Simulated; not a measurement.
## Run report: Al$_{16}$As$_{16}$H, geometry relaxation (part 3 of 3)

Continued. System: Al$_{16}$As$_{16}$H (defect cell, 33 atoms in the cell). Method: DFT PBE, scalar-relativistic, plane waves, PAW, spin-polarised; cutoff 420 eV, 2×2×2 k-mesh, Gaussian smearing of 0.01 eV, collinear spins. The structure derives from a Materials Project entry. It belongs to a series of runs on one base structure; here: H interstitial, charge +0, atoms relaxed at the host's cell.

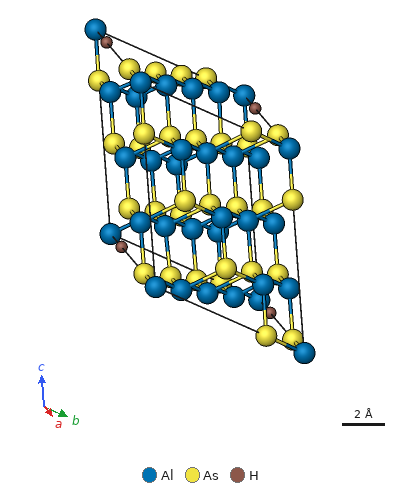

Figure 1. The geometry at step 2 of the log (ball-and-stick view of the cell of the calculation, seen slightly off an axis).

**Output, continued**
```
--- Relaxed structure (3 steps of the walk, 3 accepted, 0 SCFs on fresh bases) ---
  F+E_penalty+E_count = -86327.78769233 eV   max|allowed force component| = 6.074e-3 eV/Å
  atoms:
    - { symbol: Al, position: [0.5024884312827675, 0.7507540663148171, 0.7507540663148171] }
    - { symbol: Al, position: [0.49924593368518316, 0.5017343649679505, 2.168404344971009e-19] }
    - { symbol: Al, position: [0.7482656350320496, 0.49826563503204946, 0.7475115687172328] }
    - { symbol: Al, position: [0.4912462566920097, 0.24124625669200972, 0.2412462566920097] }
    - { symbol: Al, position: [0.7517343649679507, 0.2492459336851831, 0.0] }
    - { symbol: Al, position: [0.000754066314816837, 0.25248843128276743, 0.750754066314817] }
    - { symbol: Al, position: [0.49924593368518316, -2.168404344971009e-19, 0.5017343649679505] }
    - { symbol: Al, position: [0.7517343649679507, 0.0, 0.2492459336851831] }
    - { symbol: Al, position: [0.008753743307990338, -1.734723475976807e-18, 0.0] }
    - { symbol: Al, position: [0.25, 0.0, 0.7587537433079905] }
    - { symbol: Al, position: [0.7482656350320496, 0.7475115687172328, 0.49826563503204946] }
    - { symbol: Al, position: [0.000754066314816837, 0.750754066314817, 0.25248843128276743] }
    - { symbol: Al, position: [0.25, 0.7587537433079905, 0.0] }
    - { symbol: Al, position: [-0.002488431282767425, 0.49826563503204946, 0.49826563503204946] }
    - { symbol: Al, position: [0.25000000000000006, 0.5017343649679507, 0.24924593368518316] }
    - { symbol: Al, position: [0.25000000000000006, 0.24924593368518316, 0.5017343649679507] }
    - { symbol: As, position: [0.7544658992683296, 0.0, 0.0] }
    - { symbol: As, position: [0.7500000000000002, 0.7500000000000002, 0.25000000000000006] }
    - { symbol: As, position: [-0.003235216783459227, 0.7467647832165409, 0.0] }
    - { symbol: As, position: [0.7455341007316707, 0.4955341007316706, 0.4955341007316706] }
    - { symbol: As, position: [0.0, 0.5000000000000001, 0.2500000000000001] }
    - { symbol: As, position: [0.25000000000000006, 0.5044658992683295, 0.0] }
    - { symbol: As, position: [0.7500000000000002, 0.25, 0.7500000000000002] }
    - { symbol: As, position: [0.0, 0.2500000000000001, 0.5000000000000001] }
    - { symbol: As, position: [0.25000000000000006, 0.2532352167834593, 0.2532352167834593] }
    - { symbol: As, position: [0.5032352167834593, 0.2532352167834593, 0.0] }
    - { symbol: As, position: [-0.003235216783459227, 0.0, 0.7467647832165409] }
    - { symbol: As, position: [0.25000000000000006, 0.0, 0.5044658992683295] }
    - { symbol: As, position: [0.5032352167834593, 0.0, 0.2532352167834593] }
    - { symbol: As, position: [0.25, 0.7467647832165409, 0.7467647832165409] }
    - { symbol: As, position: [0.5000000000000001, 0.7500000000000002, 0.5000000000000001] }
    - { symbol: As, position: [0.5000000000000001, 0.5000000000000001, 0.7500000000000002] }
    - { symbol: H, position: [0.25000000000000006, 0.0, 0.0] }
--- Löwdin populations: 33 sites ---
  site symbol       q [e]    m [muB]
     0     Al      2.6083     0.0055
     1     Al      2.6083     0.0055
     2     Al      2.6083     0.0055
     3     Al      2.6251    -0.0035
     4     Al      2.6083     0.0055
     5     Al      2.6083     0.0055
     6     Al      2.6083     0.0055
     7     Al      2.6083     0.0055
     8     Al      2.6251    -0.0035
     9     Al      2.6251    -0.0035
    10     Al      2.6083     0.0055
    11     Al      2.6083     0.0055
    12     Al      2.6251    -0.0035
    13     Al      2.6083     0.0055
    14     Al      2.6083     0.0055
    15     Al      2.6083     0.0055
    16     As     15.3366     0.0271
    17     As     15.3362     0.0179
    18     As     15.3234     0.0462
    19     As     15.3366     0.0271
    20     As     15.3362     0.0179
    21     As     15.3366     0.0271
    22     As     15.3362     0.0179
    23     As     15.3362     0.0179
    24     As     15.3234     0.0462
    25     As     15.3234     0.0462
    26     As     15.3234     0.0462
    27     As     15.3366     0.0271
    28     As     15.3234     0.0462
    29     As     15.3234     0.0462
    30     As     15.3362     0.0179
    31     As     15.3362     0.0179
    32      H      1.0542     0.4314
  spilling = 0.002914 (of n_electrons = 289.000000)
```

**Trajectory as extended XYZ (Å, eV, eV/Å), 3 frames, from step=1 to step=3**
```
33
Lattice="5.7279 5.7279 5.7279 -5.7279 5.7279 -5.7279 -5.7279 -5.7279 5.7279" Properties=species:S:1:pos:R:3:forces:R:3 step=1 energy=-86327.71449
Al   -5.7279    2.8640    2.8640    0.0172  -0.0278  -0.0278
Al    0.0000    5.7279    0.0000    0.0278   0.0172   0.0278
Al   -2.8640    2.8640    5.7279   -0.0278  -0.0172   0.0278
Al    0.0000    2.8640    2.8640    0.2128  -0.2128  -0.2128
Al    2.8640    5.7279    2.8640   -0.0278   0.0172  -0.0278
Al   -5.7279   -2.8640    2.8640    0.0278  -0.0278  -0.0172
Al    0.0000    0.0000    5.7279    0.0278   0.0278   0.0172
Al    2.8640    2.8640    5.7279   -0.0278  -0.0278   0.0172
Al    0.0000    0.0000    0.0000    0.2128   0.2128   0.2128
Al   -2.8640   -2.8640    5.7279   -0.2128  -0.2128   0.2128
Al   -2.8640    5.7279    2.8640   -0.0278   0.0278  -0.0172
Al   -5.7279    2.8640   -2.8640    0.0278  -0.0172  -0.0278
Al   -2.8640    5.7279   -2.8640   -0.2128   0.2128  -0.2128
Al   -5.7279    0.0000    0.0000    0.0172   0.0278   0.0278
Al   -2.8640    2.8640    0.0000   -0.0172  -0.0278   0.0278
Al   -2.8640    0.0000    2.8640   -0.0172   0.0278  -0.0278
As    4.2959    4.2959    4.2959   -0.0248  -0.0248  -0.0248
As   -1.4320    7.1599    1.4320    0.0000   0.0000   0.0000
As   -4.2959    4.2959   -4.2959    0.0000  -0.1526   0.0000
As   -1.4320    4.2959    4.2959   -0.0248   0.0248   0.0248
As   -4.2959    1.4320   -1.4320    0.0000   0.0000   0.0000
As   -1.4320    4.2959   -1.4320    0.0248  -0.0248   0.0248
As   -1.4320    1.4320    7.1599    0.0000   0.0000   0.0000
As   -4.2959   -1.4320    1.4320    0.0000   0.0000   0.0000
As   -1.4320    1.4320    1.4320   -0.1526   0.0000   0.0000
As    1.4320    4.2959    1.4320    0.0000   0.1526   0.0000
As   -4.2959   -4.2959    4.2959    0.0000   0.0000  -0.1526
As   -1.4320   -1.4320    4.2959    0.0248   0.0248  -0.0248
As    1.4320    1.4320    4.2959    0.0000   0.0000   0.1526
As   -7.1599    1.4320    1.4320    0.1526   0.0000   0.0000
As   -4.2959    4.2959    1.4320    0.0000   0.0000   0.0000
As   -4.2959    1.4320    4.2959    0.0000   0.0000   0.0000
H     1.4320    1.4320    1.4320    0.0000   0.0000   0.0000
33
Lattice="5.7279 5.7279 5.7279 -5.7279 5.7279 -5.7279 -5.7279 -5.7279 5.7279" Properties=species:S:1:pos:R:3:forces:R:3 step=2 energy=-86327.78051
Al   -5.7207    2.8750    2.8750   -0.0181   0.0353   0.0353
Al   -0.0110    5.7351   -0.0110   -0.0353  -0.0181  -0.0353
Al   -2.8529    2.8568    5.7169    0.0353   0.0181  -0.0353
Al    0.0409    2.8230    2.8230    0.0746  -0.0746  -0.0746
Al    2.8750    5.7351    2.8750    0.0353  -0.0181   0.0353
Al   -5.7390   -2.8529    2.8568   -0.0353   0.0353   0.0181
Al   -0.0110   -0.0110    5.7351   -0.0353  -0.0353  -0.0181
Al    2.8750    2.8750    5.7351    0.0353   0.0353  -0.0181
Al    0.0409    0.0409    0.0409    0.0746   0.0746   0.0746
Al   -2.9049   -2.9049    5.7688   -0.0746  -0.0746   0.0746
Al   -2.8529    5.7169    2.8568    0.0353  -0.0353   0.0181
Al   -5.7390    2.8568   -2.8529   -0.0353   0.0181   0.0353
Al   -2.9049    5.7688   -2.9049   -0.0746   0.0746  -0.0746
Al   -5.7207   -0.0110   -0.0110   -0.0181  -0.0353  -0.0353
Al   -2.8711    2.8750   -0.0110    0.0181   0.0353  -0.0353
Al   -2.8711   -0.0110    2.8750    0.0181  -0.0353   0.0353
As    4.3236    4.3236    4.3236   -0.0805  -0.0805  -0.0805
As   -1.4320    7.1599    1.4320    0.0000   0.0000   0.0000
As   -4.2959    4.2594   -4.2959    0.0000   0.0440   0.0000
As   -1.4043    4.2683    4.2683   -0.0805   0.0805   0.0805
As   -4.2959    1.4320   -1.4320    0.0000   0.0000   0.0000
As   -1.4597    4.3236   -1.4597    0.0805  -0.0805   0.0805
As   -1.4320    1.4320    7.1599    0.0000   0.0000   0.0000
As   -4.2959   -1.4320    1.4320    0.0000   0.0000   0.0000
As   -1.4685    1.4320    1.4320    0.0440   0.0000   0.0000
As    1.4320    4.3325    1.4320    0.0000  -0.0440   0.0000
As   -4.2959   -4.2959    4.2594    0.0000   0.0000   0.0440
As   -1.4597   -1.4597    4.3236    0.0805   0.0805  -0.0805
As    1.4320    1.4320    4.3325    0.0000   0.0000  -0.0440
As   -7.1233    1.4320    1.4320   -0.0440   0.0000   0.0000
As   -4.2959    4.2959    1.4320    0.0000   0.0000   0.0000
As   -4.2959    1.4320    4.2959    0.0000   0.0000   0.0000
H     1.4320    1.4320    1.4320    0.0000   0.0000   0.0000
33
Lattice="5.7279 5.7279 5.7279 -5.7279 5.7279 -5.7279 -5.7279 -5.7279 5.7279" Properties=species:S:1:pos:R:3:forces:R:3 step=3 energy=-86327.78769
Al   -5.7223    2.8782    2.8782   -0.0045   0.0060   0.0060
Al   -0.0143    5.7335   -0.0143   -0.0060  -0.0045  -0.0060
Al   -2.8497    2.8583    5.7137    0.0060   0.0045  -0.0060
Al    0.0501    2.8138    2.8138    0.0054  -0.0054  -0.0054
Al    2.8782    5.7335    2.8782    0.0060  -0.0045   0.0060
Al   -5.7422   -2.8497    2.8583   -0.0060   0.0060   0.0045
Al   -0.0143   -0.0143    5.7335   -0.0060  -0.0060  -0.0045
Al    2.8782    2.8782    5.7335    0.0060   0.0060  -0.0045
Al    0.0501    0.0501    0.0501    0.0054   0.0054   0.0054
Al   -2.9141   -2.9141    5.7781   -0.0054  -0.0054   0.0054
Al   -2.8497    5.7137    2.8583    0.0060  -0.0060   0.0045
Al   -5.7422    2.8583   -2.8497   -0.0060   0.0045   0.0060
Al   -2.9141    5.7781   -2.9141   -0.0054   0.0054  -0.0054
Al   -5.7223   -0.0143   -0.0143   -0.0045  -0.0060  -0.0060
Al   -2.8696    2.8782   -0.0143    0.0045   0.0060  -0.0060
Al   -2.8696   -0.0143    2.8782    0.0045  -0.0060   0.0060
As    4.3215    4.3215    4.3215   -0.0060  -0.0060  -0.0060
As   -1.4320    7.1599    1.4320    0.0000   0.0000   0.0000
As   -4.2959    4.2589   -4.2959    0.0000   0.0061   0.0000
As   -1.4064    4.2704    4.2704   -0.0060   0.0060   0.0060
As   -4.2959    1.4320   -1.4320    0.0000   0.0000   0.0000
As   -1.4576    4.3215   -1.4576    0.0060  -0.0060   0.0060
As   -1.4320    1.4320    7.1599    0.0000   0.0000   0.0000
As   -4.2959   -1.4320    1.4320    0.0000   0.0000   0.0000
As   -1.4690    1.4320    1.4320    0.0061   0.0000   0.0000
As    1.4320    4.3330    1.4320    0.0000  -0.0061   0.0000
As   -4.2959   -4.2959    4.2589    0.0000   0.0000   0.0061
As   -1.4576   -1.4576    4.3215    0.0060   0.0060  -0.0060
As    1.4320    1.4320    4.3330    0.0000   0.0000  -0.0061
As   -7.1228    1.4320    1.4320   -0.0061   0.0000   0.0000
As   -4.2959    4.2959    1.4320    0.0000   0.0000   0.0000
As   -4.2959    1.4320    4.2959    0.0000   0.0000   0.0000
H     1.4320    1.4320    1.4320    0.0000   0.0000   0.0000
```

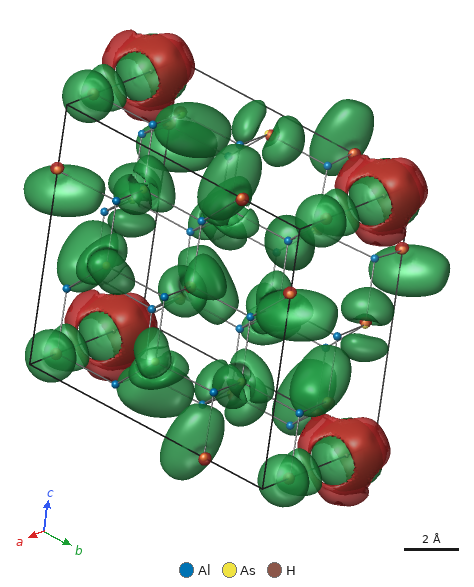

Figure 2. Isosurfaces of the spin density (up minus down) at +0.0015 (green) and −0.0015 e/Å³ (red), seen slightly off an axis. Sticks mark near contacts. The outline is the calculation cell. The largest spin moments sit on H: +0.4 μB in one cell of 33 atoms: a single local moment. The cell of the calculation (33 atoms) carries 1.0 μB net. The plotted fields are those of the smooth pseudo-waves, so they aren't physical inside the PAW spheres.

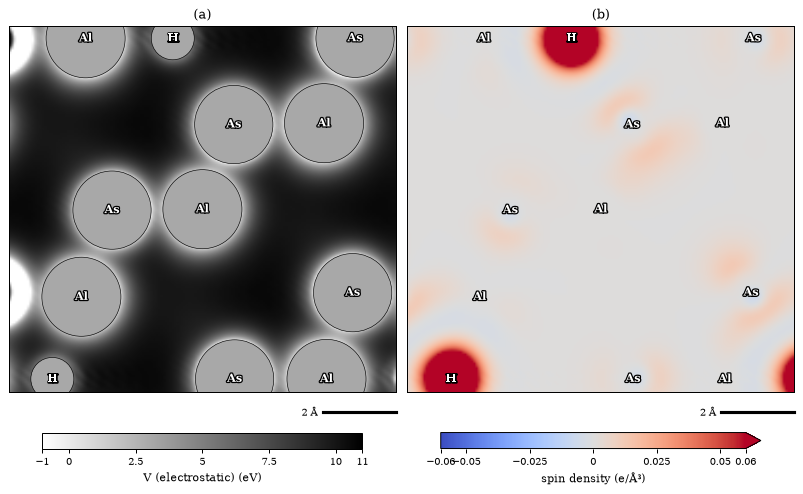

Figure 3. (a) electrostatic potential energy of an electron; (b) magnetisation density (up minus down) on the (11̄0) plane of the calculation cell. Grey discs, where drawn, cover atomic cores. The section cuts through Al, As and H sites. The largest spin moments sit on H: +0.4 μB in one cell of 33 atoms: a single local moment. The cell of the calculation (33 atoms) carries 1.0 μB net. Outside the cores the potential energy rises away from the atoms and is highest about 2.4 Å from the nearest atoms; outside the discs it spans about 11 eV, and its zero is arbitrary.

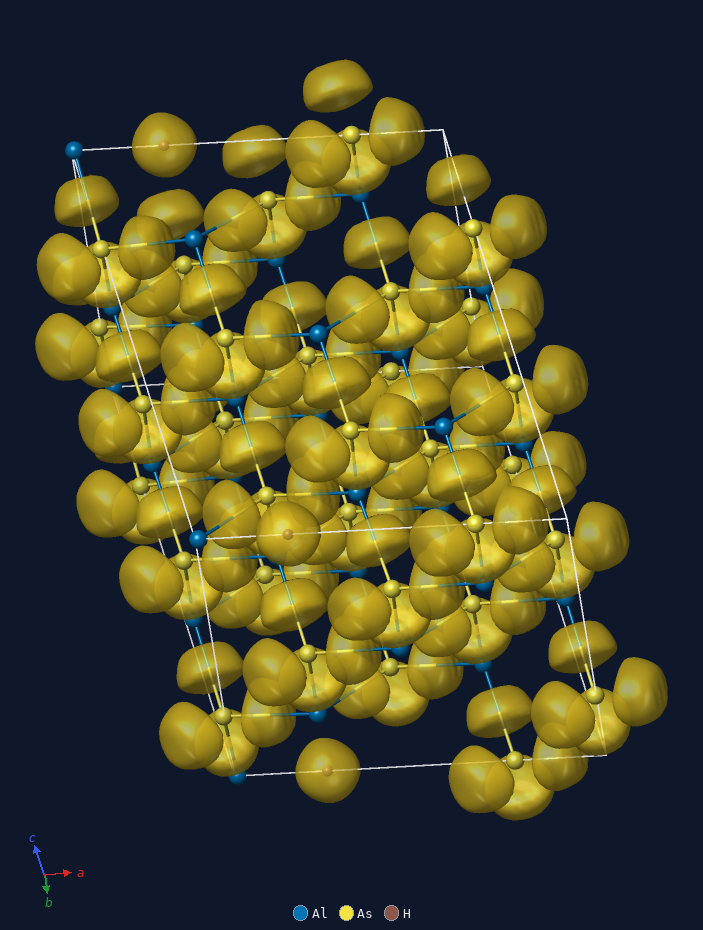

Figure 4. Isosurface of the electron localisation function at 0.7 (yellow), seen at an oblique angle. Core shells and regions of very low density are left out. Sticks mark near contacts. The outline is the calculation cell. The ELF exceeds this value in 64 regions between bonded Al–As atoms (shared pairs) and one region around a hydrogen nucleus, counted in one cell of 33 atoms.  Values along some short contacts: Al–As (2.48 Å): the ELF peaks at about 0.95 between the atoms, as expected for localised, shared-pair bonding.

The PBE relaxation behind this (33 atoms in its input) took 98 s (wall time) on 4 threads of Intel Xeon Platinum 8259CL (Skylake/Cascade Lake), with a peak memory of 2.8 GiB. Command: `dft run input.yaml --threads 4 --pin off --max-ram 8192MiB --backend cpu --events-out ev --progress --plain --runs-dir out`. The machine was shared, so the time is rough. The program was a development build.
